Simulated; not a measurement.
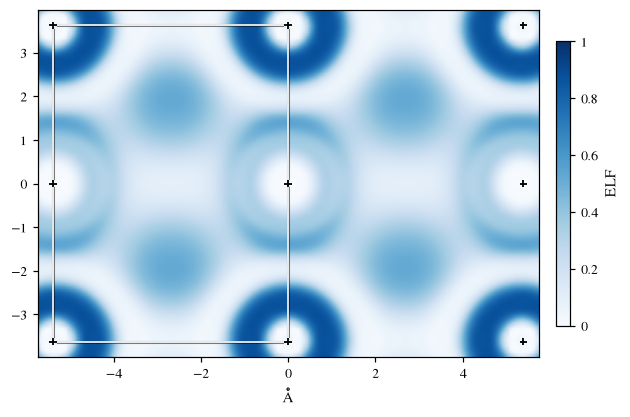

The electron localisation function on a plane through atoms (crosses mark nuclei in the plane).

Theory: DFT r2SCAN, scalar-relativistic, plane waves, PAW.

Candidates:
A. Au, a = 3.28 Å, b = 3.28 Å, c = 3.28 Å, α = 90.00°, β = 90.00°, γ = 90.00°. Space group Im-3m; a cell that goes back to a database of computed crystals (as listed there, or changed since), not necessarily the ambient phase; computed without spin polarisation.
B. TiO$_{2}$, a = 4.80 Å, b = 4.87 Å, c = 5.04 Å, α = 90.00°, β = 99.88°, γ = 90.00°. Space group P2₁/c; a cell that goes back to a database of computed crystals (as listed there, or changed since), not necessarily the ambient phase; computed without spin polarisation.
C. BaSn$_{5}$, a = 5.39 Å, b = 5.39 Å, c = 7.25 Å, α = 90.00°, β = 90.00°, γ = 120.00°. Space group P6/mmm; a cell that goes back to a database of computed crystals (as listed there, or changed since), not necessarily the ambient phase.

Which candidate gave the map?

Answer. Candidate C: BaSn$_{5}$ on the (010) plane of the conventional cell, which holds Ba and Sn. Ba–Sn (3.62 Å): the ELF peaks at about 0.55 in the valence shell of Sn, 1.4 Å from its nucleus, and drops to about 0.10 between the two atoms (no shared electron pair shows on this line).

Wall time of the runs: r2SCAN single point (6 atoms), 4.5 min on one thread; r2SCAN cell relaxation (2 runs), 40 s to 8.5 min each on 1 to 2 threads. They ran on AMD EPYC (Zen 3) or Arm Neoverse V1. The times give a sense of scale, and aren't a controlled comparison. The hosts were shared with other jobs. The program was a development build.
